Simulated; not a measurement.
# Run report: YNi$_{2}$B$_{2}$C, geometry relaxation (part 2 of 2)

Continued. System: YNi$_{2}$B$_{2}$C (I4/mmm, 6 atoms in the cell). Method: DFT PBEsol, scalar-relativistic, plane waves, PAW, no spin polarisation; cutoff 420 eV, 14×14×14 k-mesh, Gaussian smearing of 0.1 eV. The structure derives from a Materials Project entry. It belongs to a series of runs on one base structure; here: volume × 1.10, shape and atoms relaxed.

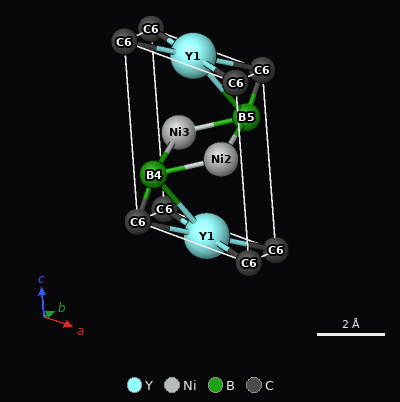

Figure 1. The geometry at step 3 of the log (ball-and-stick view of the reduced cell, seen slightly off an axis; atoms are numbered from 1 in the order of the input).

```
basis re-selected at this cell: Δ(F+E_penalty+E_count) = +2.191e-6 eV, ΔP = -0.001 GPa vs the last step (what re-selecting the basis moved, of the pressure what is left beyond the Pulay correction that the steps carried, after the strain that the cell walked since its last selection, with what the two solves' SCF thresholds leave and, on support functions, any second-order correction that the steps lacked; it is no measure of the basis error at this ecutwfc). This SCF's stress stands 8.66e-2 GPa from its target on what of the cell is left free (relax.cell.stress_tol is 1.00e-1 GPa) and its largest allowed force component is 1.00e-3 eV/Å (relax.f_tol is 1.00e-2 eV/Å): within both
SCF converged after 6 iterations
Free energy (F): -15960.069864 eV
Harris-Foulkes:  -15960.069864 eV  (|F-HF|=7.28e-12)
Internal energy: -15960.050969 eV  (E = F + TS)
E sigma→0 (E₀):  -15960.060416 eV
Entropy (-TS):   -0.018894 eV (-3.149 meV/atom)
Fermi energy:    13.119986 eV
--- Per-component energies (eV) ---
  E_band       = -775.223767
  E_kinetic    = 1051.937865
  E_local      = -10213.538722  (includes V_loc(G=0)·N_el)
  E_nonlocal   = 1371.184272
  E_hartree    = 4339.437524
  E_xc         = -452.126690
  E_vxc        = -552.144988  (∫ρ·V_xc dr)
  E_paw        = -6207.946455  (= ΣΔE_a)
  E_vpaw       = -1111.538297  (= ΣTr[D̂ρ^β])
  E_aug_tail   = 0.000970  (compensation charges beyond the density's cutoff)
  E_ewald      = -5849.593606
  E_core_change = 0.593873  (= ΣΔE_core)
  E_smearing   = -0.018894  (= −TS)
  E_closure    = -0.000000  (closes the sum)
  Σ components = -15960.069864   (vs F -15960.069864, Δ=0.00e0)
--- Forces (eV/Å), atoms counted from 1 ---
  atom   1  Y      0.00000000     0.00000000    -0.00000000
  atom   2  Ni     0.00000000     0.00000000     0.00000000
  atom   3  Ni     0.00000000     0.00000000     0.00000000
  atom   4  B      0.00000000     0.00000000     0.00100229
  atom   5  B      0.00000000     0.00000000    -0.00100229
  atom   6  C      0.00000000     0.00000000     0.00000000
  max |Σ_I F_I| component: 1.58e-30 eV/Å
--- Stress (GPa, compression-positive) ---
      -15.575840       0.000000      -0.000000
        0.000000     -15.575840      -0.000000
        0.000000       0.000000     -15.445980
  P = ⅓ Tr σ = -15.5326 GPa (-155.326 kbar)
--- Band table (eV; the first three rows and the last of 244) ---
  k-point 0: bands = ["-90.0343", "-90.0182", "-50.6349", "-50.6349", "-50.5546", "-50.5546", "-50.5132", "-50.4963", "-29.1799", "-9.2439", "-9.1416", "-9.1416", "-0.1488", "4.6710", "4.7115", "8.3010", "9.1824", "9.1824", "9.8572", "10.6814", "11.0209", "11.0209", "11.4989", "11.9756", "11.9756", "12.0691", "12.4833", "12.4833", "12.6338", "12.7357", "13.2953", "16.7013", "16.7929", "17.8343", "18.5036"]
  k-point 1: bands = ["-90.0339", "-90.0186", "-50.6354", "-50.6306", "-50.5590", "-50.5542", "-50.5128", "-50.4967", "-29.1775", "-9.2393", "-9.1650", "-9.1566", "-0.0535", "4.6625", "4.8089", "8.3430", "8.9897", "9.1634", "9.9104", "10.7004", "10.8384", "11.0054", "11.4836", "11.6739", "11.6831", "12.0355", "12.1301", "12.3488", "12.8921", "13.2883", "13.4257", "16.7549", "17.1216", "17.8913", "18.1542"]
  k-point 2: bands = ["-90.0328", "-90.0197", "-50.6367", "-50.6184", "-50.5715", "-50.5532", "-50.5116", "-50.4979", "-29.1710", "-9.2266", "-9.2253", "-9.1984", "0.1892", "4.6510", "5.0833", "8.4662", "8.5420", "9.1155", "10.0223", "10.3005", "10.6749", "10.9176", "11.2741", "11.4345", "11.4471", "11.7975", "11.9123", "12.1269", "13.0555", "13.5665", "14.3153", "16.8190", "17.3122", "17.3420", "18.3984"]
  k-point 243: bands = ["-90.0343", "-90.0182", "-50.6349", "-50.6349", "-50.5546", "-50.5546", "-50.5133", "-50.4963", "-29.1797", "-9.2550", "-9.1414", "-9.1414", "0.0430", "3.1708", "7.2200", "7.6892", "9.5194", "9.5194", "9.8630", "9.9772", "9.9772", "10.8895", "11.0260", "11.3332", "11.8802", "11.8802", "12.0707", "12.6338", "13.4795", "15.4014", "15.4014", "15.5085", "15.5085", "16.7599", "16.8585"]
--- Relaxed structure (3 steps of the walk, 3 accepted, 1 SCFs on fresh bases) ---
  F+E_penalty+E_count = -15960.06986351 eV   max|allowed force component| = 1.002e-3 eV/Å   (the final SCF, on the basis selected at the relaxed cell)
  cell:  # Å, volume = 69.6618 Å³
    - [-1.8066205722906858, 1.8066205722906858, 5.335812625471284]
    - [1.8066205722906858, -1.8066205722906858, 5.335812625471284]
    - [1.8066205722906858, 1.8066205722906858, -5.335812625471284]
  atoms:
    - { symbol: Y, position: [0.5, 0.5, 5.331155714331779e-35] }
    - { symbol: Ni, position: [0.75, 0.25000000000000006, 0.5] }
    - { symbol: Ni, position: [0.25000000000000006, 0.75, 0.5] }
    - { symbol: B, position: [0.1422662394872863, 0.1422662394872863, -5.989071174071066e-36] }
    - { symbol: B, position: [0.8577337605127138, 0.8577337605127138, -1.2309278339049267e-35] }
    - { symbol: C, position: [-4.0642013604842055e-20, -4.0642013604842024e-20, 1.353315857830689e-35] }
```

### Trajectory as extended XYZ (Å, eV, eV/Å), 4 frames, from step=1 to step=4
```
6
Lattice="-1.8067 1.8067 5.3354 1.8067 -1.8067 5.3354 1.8067 1.8067 -5.3354" Properties=species:S:1:pos:R:3:forces:R:3 step=1 energy=-15960.06776 pressure_GPa=-15.80
Y     0.0000    0.0000    5.3354    0.0000   0.0000   0.0000
Ni    0.0000    1.8067    2.6677    0.0000   0.0000   0.0000
Ni    1.8067    0.0000    2.6677    0.0000   0.0000   0.0000
B     0.0000    0.0000    1.5278    0.0000   0.0000  -0.2169
B     0.0000    0.0000    9.1429    0.0000   0.0000   0.2169
C     0.0000    0.0000    0.0000    0.0000   0.0000   0.0000
6
Lattice="-1.8070 1.8070 5.3335 1.8070 -1.8070 5.3335 1.8070 1.8070 -5.3335" Properties=species:S:1:pos:R:3:forces:R:3 step=2 energy=-15960.06904 pressure_GPa=-15.70
Y     0.0000    0.0000    5.3335    0.0000   0.0000   0.0000
Ni    0.0000    1.8070    2.6668    0.0000   0.0000   0.0000
Ni    1.8070    0.0000    2.6668    0.0000   0.0000   0.0000
B     0.0000    0.0000    1.5241    0.0000   0.0000  -0.1347
B     0.0000    0.0000    9.1430    0.0000   0.0000   0.1347
C     0.0000    0.0000    0.0000    0.0000   0.0000   0.0000
6
Lattice="-1.8066 1.8066 5.3358 1.8066 -1.8066 5.3358 1.8066 1.8066 -5.3358" Properties=species:S:1:pos:R:3:forces:R:3 step=3 energy=-15960.06987 pressure_GPa=-15.53
Y     0.0000    0.0000    5.3358    0.0000   0.0000   0.0000
Ni    0.0000    1.8066    2.6679    0.0000   0.0000   0.0000
Ni    1.8066    0.0000    2.6679    0.0000   0.0000   0.0000
B     0.0000    0.0000    1.5182    0.0000   0.0000   0.0010
B     0.0000    0.0000    9.1534    0.0000   0.0000  -0.0010
C     0.0000    0.0000    0.0000    0.0000   0.0000   0.0000
6
Lattice="-1.8066 1.8066 5.3358 1.8066 -1.8066 5.3358 1.8066 1.8066 -5.3358" Properties=species:S:1:pos:R:3:forces:R:3 step=4 energy=-15960.06986 pressure_GPa=-15.53
Y     0.0000    0.0000    5.3358    0.0000   0.0000   0.0000
Ni    0.0000    1.8066    2.6679    0.0000   0.0000   0.0000
Ni    1.8066    0.0000    2.6679    0.0000   0.0000   0.0000
B     0.0000    0.0000    1.5182    0.0000   0.0000   0.0010
B     0.0000    0.0000    9.1534    0.0000   0.0000  -0.0010
C     0.0000    0.0000    0.0000    0.0000   0.0000   0.0000
```

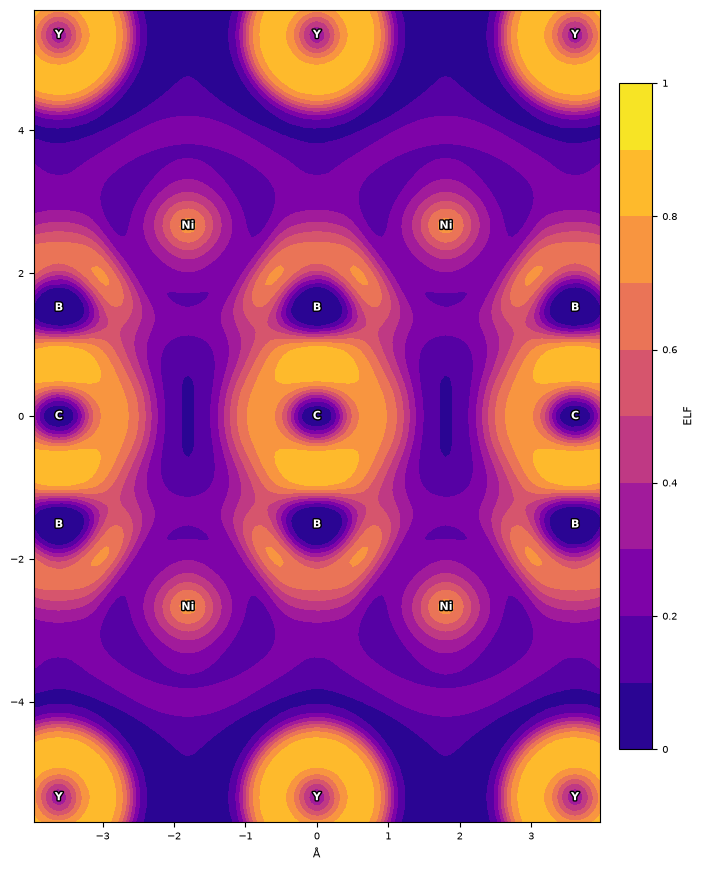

Figure 2. Electron localisation function on the (100) plane of the conventional cell. Ni–B (2.14 Å): the ELF is about 0.35 at the midpoint. The strong features right at Y and Ni lie inside the PAW spheres (semicore, d or f shells) and say nothing about bonding. In a PAW calculation such maps are meaningful between the atoms, not at the nuclei.

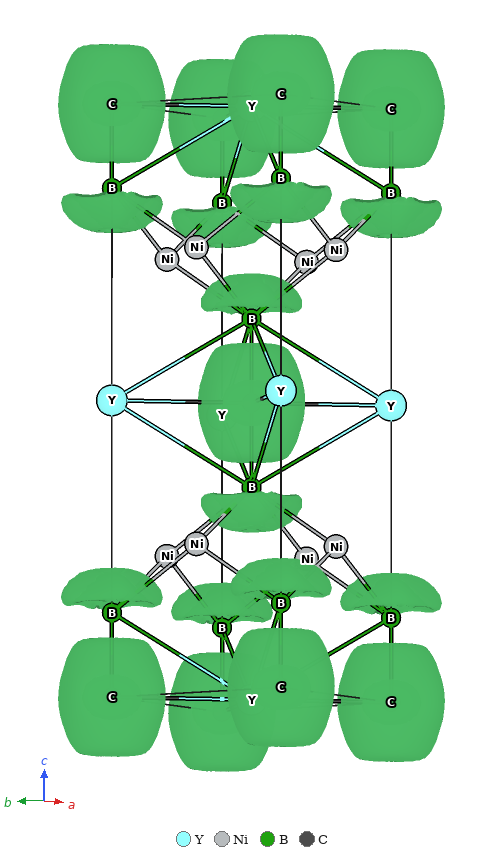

Figure 3. Isosurface of the electron localisation function at 0.65 (green), seen at an oblique angle. Only the valence region is drawn (cores and ρ < 0.01 e/Å³ removed). Sticks mark near contacts. The outline is the cell set on symmetry axes. Values along some short contacts: B–C (1.52 Å): the ELF peaks at about 0.90 between the atoms (a covalent bond). Ni–B (2.14 Å): the ELF is about 0.35 at the midpoint.

The run was set up as follows.

### Input
```yaml
crystal:
  lattice:
    - [-1.8066944502, 1.8066944502, 5.3353762588]
    - [1.8066944502, -1.8066944502, 5.3353762588]
    - [1.8066944502, 1.8066944502, -5.3353762588]
  atoms:
    - { symbol: "Y", position: [0.5, 0.5, 0.0] }
    - { symbol: Ni, position: [0.75, 0.25, 0.5] }
    - { symbol: Ni, position: [0.25, 0.75, 0.5] }
    - { symbol: B, position: [0.1431786098, 0.1431786098, 0.0] }
    - { symbol: B, position: [0.8568213902, 0.8568213902, 0.0] }
    - { symbol: C, position: [0.0, 0.0, 0.0] }
basis:
  ecutwfc: 420
kpoints:
  mp_grid: { grid: [14, 14, 14] }
hamiltonian:
  xc: pbesol
scf:
  occupations: { method: gaussian, width: 0.1 }
output:
  forces: true
  stress: true
  eigenvalues: true
  write_density: true
  write_potential: true
  elf: true
  volumetric_format: npy
relax:
  adjacent_minimum: "off"
  f_tol: 0.01
  max_steps: 30
  cell: { stress_tol: 0.1, fix: [volume] }
```

Launched with:
```bash
dft run input.yaml --threads 2 --pin off --max-ram 5120MiB --backend cpu --events-out ev --progress --plain --runs-dir out
```

### Results in brief

```tsv
quantity	value
outcome	converged
space group (tolerance 0.01 Å)	I4/mmm (139)
electrons treated	57
free energy	−15960.0699 eV
Fermi energy	13.120 eV
gap on the k-point mesh	none (metallic)
pressure	−15.53 GPa
final volume	69.66 Å³
largest force (length of the vector) at the end	0.001 eV/Å
final cell	a = 5.916 Å, b = 5.916 Å, c = 5.916 Å, α = 144.44°, β = 144.44°, γ = 51.17°
hardware	2 threads of AMD EPYC (Zen 5), 32 GiB of memory available, shared host
wall time	25 s (CPU time 50 s)
peak memory	0.84 GiB
```

### Notes

The run has no spin polarisation, so a magnetic state may lie lower. The cell is under a tension of 15.5 GPa at this level, so it is not at its volume of zero pressure.
